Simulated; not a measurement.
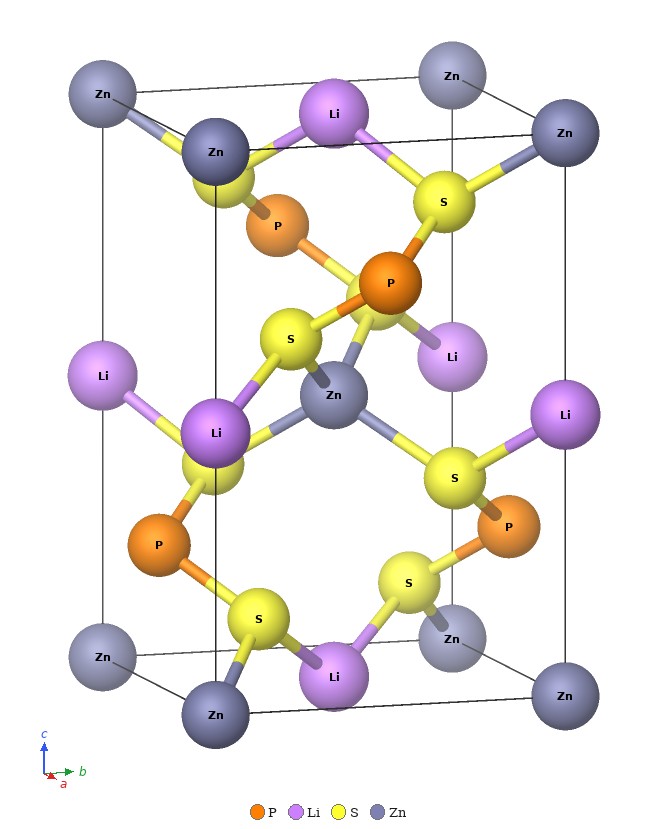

We look at a ball-and-stick model of the crystal slightly off an axis. Atoms at the boundary of the conventional unit cell (the box) are drawn once for each face, edge or corner they touch. Cell: a = 5.80 Å, b = 5.80 Å, c = 9.00 Å, α = 90.00°, β = 90.00°, γ = 90.00°.

What is drawn is a structure as deposited in the Crystallography Open Database, scaled to 103.1 % of the listed volume; it hasn't been relaxed. An electronic-structure calculation with the program was run on it.

What can be read from this drawing?

Answer. The solid is LiZnPS4. Space group I-4 (No. 82), lattice body-centred tetragonal. The cell comprises 2 formula units: 2 Li, 2 Zn, 2 P, 8 S. Around each P lie four S in a distorted tetrahedral arrangement at about 2.1 Å. The coordination shell of Li holds four S in a distorted tetrahedral arrangement at about 2.4 Å. The neighbours of S is one P, one Li and one Zn in a trigonal pyramidal arrangement (about 2.1 Å to P, 2.4 Å to Li, 2.4 Å to Zn). Zn is linked to four S in a distorted tetrahedral arrangement at about 2.4 Å. The bonds build a three-dimensional framework.

Results below were computed with an electronic-structure code, DFT, PAW plane waves, r2SCAN; the settings were a basis cut at 500 eV, k-points about 0.23 Å⁻¹ apart, Fermi-Dirac smearing of 0.045 eV, no spin polarisation.

Is it conducting or gapped at this level?

Answer. An insulator at this level, with a gap of 3.00 eV on the k-mesh.

What are the atomic charges by Bader's partition?

Answer. Li +0.89 e; Zn +0.98 e; P +1.47 e; S -0.83 e.

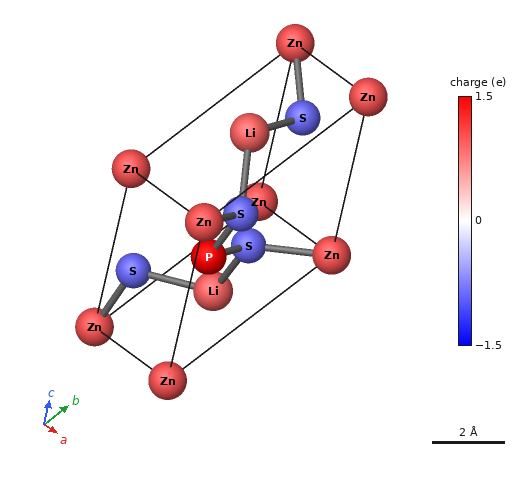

The atoms coloured by those charges. The run's cell of 7 atoms is drawn, so axes and origin can differ from the first picture.

Is the structure relaxed at this level of theory?

Answer. No. The largest force is 0.25 eV/Å, on S. The pressure is -1.3 GPa, so the cell would contract.

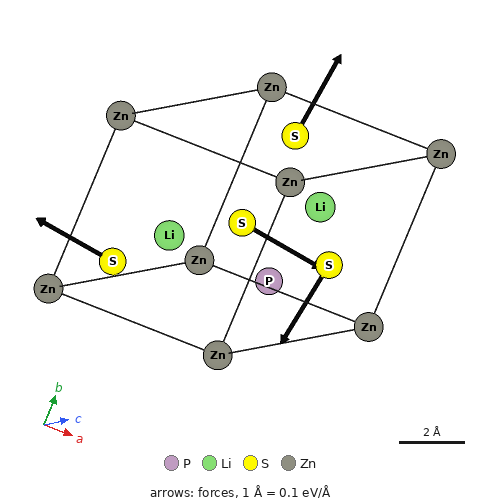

The forces as arrows. The run's cell of 7 atoms is drawn, so axes and origin can differ from the first picture.

Timing: the run behind this (7 atoms in its input) took 2.2 min (wall time) on one thread (processor not recorded). The program was a development build.
